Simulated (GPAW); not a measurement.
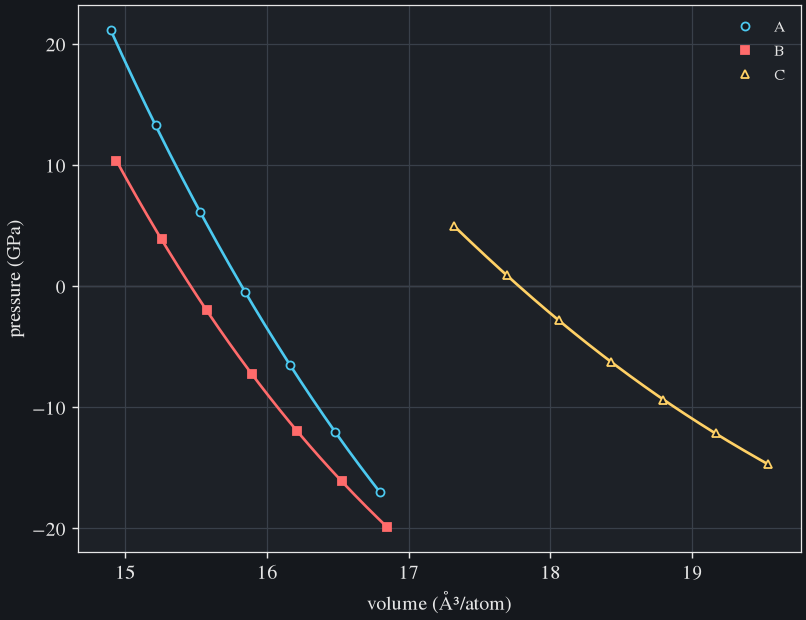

Plotted: pressure against volume, with one curve for each element, for Mo, Nb and W (all in space group Im-3m (No. 229)). The labels are replaced by letters.

Computed with GPAW 26.7.0: PAW DFT in plane waves, on a grid or in atomic orbitals, no spin polarisation; energies at scaled volumes of the given cell, shape and fractions fixed, counted from the fit's minimum, third-order Birch-Murnaghan fit. Level: r2SCAN with D3(BJ).

- occupations: Fermi–Dirac
- smearing width: 0.05 eV
- potentials: GPAW PAW data sets (gpaw data 1.2.1)
- wave cutoff: 600 eV

### Which letter stands for which compound?

A: W; B: Mo; C: Nb.

Note: the fit and the printed pressures may not fully agree, or the minimum may lie near the end of the range.

Run times: 3 timed runs behind this (r2SCAN+D3(BJ) equation of state) needed 37 s to 4.6 min of wall time each, on one thread of AMD EPYC 9R45 (Zen 5) or Arm Neoverse V1. The hosts were shared with other jobs, which can slow a run.
